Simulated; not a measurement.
The calculation's input:

```
crystal:
  lattice:
    - [3.9608236136, 0.0, 0.0]
    - [0.0, 3.9608236136, 0.0]
    - [0.0, 0.0, 8.7572775989]
  atoms:
    - { symbol: Eu, position: [0.5, 0.0, 0.326741374], spin: 7.41 }
    - { symbol: Eu, position: [0.0, 0.5, 0.673258626], spin: 7.41 }
    - { symbol: Cu, position: [0.5, 0.5, 0.0] }
    - { symbol: Cu, position: [0.0, 0.0, 0.0] }
    - { symbol: S, position: [0.5, 0.0, 0.8359556045] }
    - { symbol: S, position: [0.0, 0.5, 0.1640443955] }
    - { symbol: F, position: [0.5, 0.5, 0.5] }
    - { symbol: F, position: [0.0, 0.0, 0.5] }
basis:
  ecutwfc: 420
kpoints:
  mp_grid: { grid: [6, 6, 4] }
hamiltonian:
  xc: pbe
  hubbard:
    sites:
      - { species: Eu, l: f, u_eff: 4.0 }
      - { species: Cu, l: d, u_eff: 4.0 }
scf:
  occupations: { method: gaussian, width: 0.02 }
  lower_state_search: "off"
output:
  forces: true
  stress: true
  eigenvalues: true
  populations: true
  hubbard: { sites: [{ species: Eu, l: f }] }
  write_density: true
  write_potential: true
  elf: true
  volumetric_format: npy
magnetization:
  spin_polarized: true
relax:
  adjacent_minimum: "off"
  f_tol: 0.005
  max_steps: 80
  cell: { stress_tol: 0.05 }
```

Launched as:

```sh
dft run input.yaml --threads 8 --pin off --max-ram 14336MiB --backend cpu --events-out ev --progress --plain --runs-dir out
```

Below, planes, directions and counts refer to the conventional cell (a = 3.96 Å, b = 3.96 Å, c = 8.76 Å, α = 90.00°, β = 90.00°, γ = 90.00°).

The fields are those of the run's last geometry, not of the input's.

Space group P4/nmm; Hubbard U of 4 eV on Eu f and 4 eV on Cu d only; spin-polarised.

These are results of DFT PBE+U, scalar-relativistic, plane waves, PAW, not measurements.

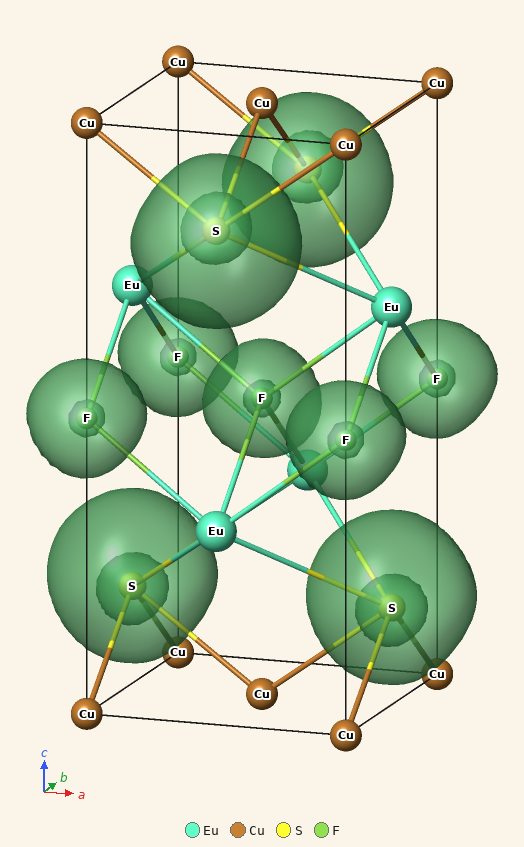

EuCuSF. Isosurface of the ELF at 0.65 (green), seen slightly off an axis. Only the valence region is drawn (cores and ρ < 0.01 e/Å³ removed). Sticks mark near contacts.

In a PAW calculation such maps are meaningful between the atoms, not at the nuclei.

Describe the localisation domains.

The surface consists of two regions wrapped around F (the valence shell of each) and two regions wrapped around S (the valence shell of each), counted in one cell of 8 atoms. Regions shared between cells count once.

Values along some short contacts:
Cu–S (2.45 Å): the ELF peaks at about 0.85 in the valence shell of S, 0.8 Å from its nucleus, and is about 0.35 at the midpoint. Eu–F (2.49 Å): the ELF is about 0.10 at the midpoint; no shared electron pair shows on this line.

Timing: the PBE+U cell relaxation behind this (8 atoms in its input) took 40 s of wall time on 8 threads of Arm Neoverse V2, with a peak memory of 1.2 GiB. The host was shared, and the program was a development build.
